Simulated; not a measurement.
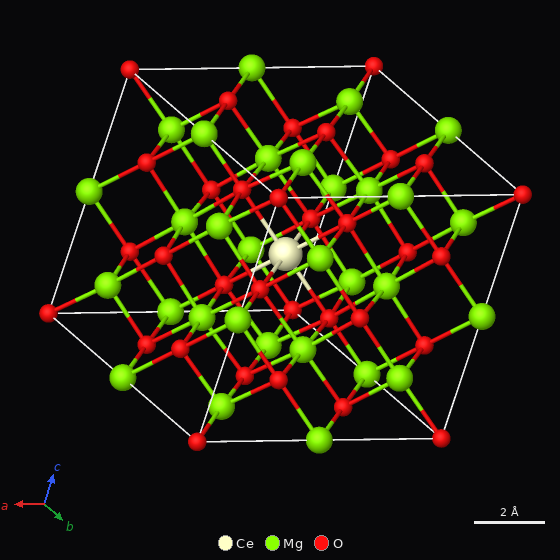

An orthographic ball-and-stick view of the structure, from a general direction. The supercell is drawn as a box. The host is MgO, in a cell of 32 sites, and the cell is neutral.

**Describe the defect.**

Cerium on a magnesium site (a substitutional impurity). It is bonded to six O in an octahedral arrangement at about 2.3 Å.

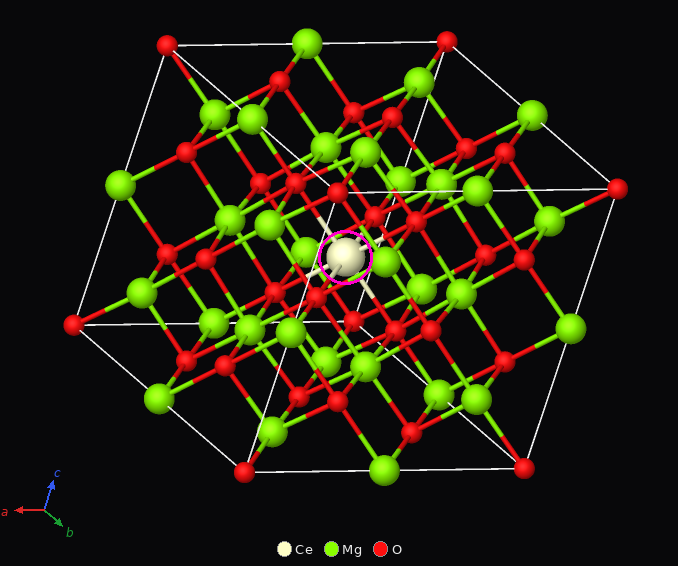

The same cell with a ring at the defect's site.

The atoms were relaxed in the host's cell with the program, DFT PBE+U, scalar-relativistic, plane waves, PAW.

Time and hardware: the PBE+U relaxation behind this (32 atoms in its input) took 15 s (wall time) on 8 threads of Arm Neoverse V1, with a peak memory of 1.2 GiB. The machine was shared, and the program was a development build.
